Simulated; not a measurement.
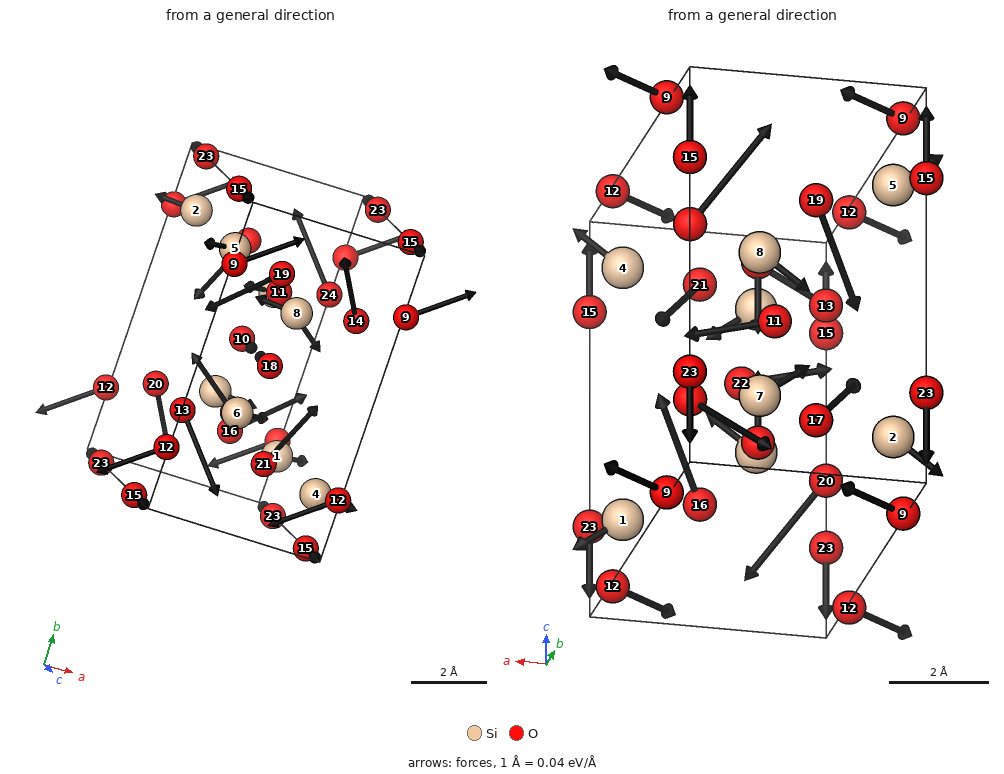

Figure: spheres-only view from two general directions. The parallelepiped is the simulation cell. The arrows are the computed forces on the atoms.

System: SiO$_{2}$. Theory: DFT LDA, scalar-relativistic, plane waves, PAW. Numerical settings: a kinetic-energy cutoff of 420 eV, Brillouin-zone sampling on a 6×4×4 mesh, Gaussian smearing of 0.02 eV, no spin polarisation.

Question: Is this an equilibrium geometry?

Answer: No. The atoms still feel forces of up to about 0.096 eV/Å, above a usual threshold of 0.01 to 0.03 eV/Å.

Its origin is a structure listed in the Materials Project. Earlier steps of the study, as a rule a relaxation of our own, may have changed the cell and positions, so they can lie some per cent off the listed ones. A calculation with the program used it as input.

Run time: the LDA single point behind this (24 atoms in its input) took 47 s on 4 threads of Intel Xeon at 2.5 GHz (Skylake/Cascade Lake), with a peak memory of 1.5 GiB. The host was shared with other jobs. The program was a development build.
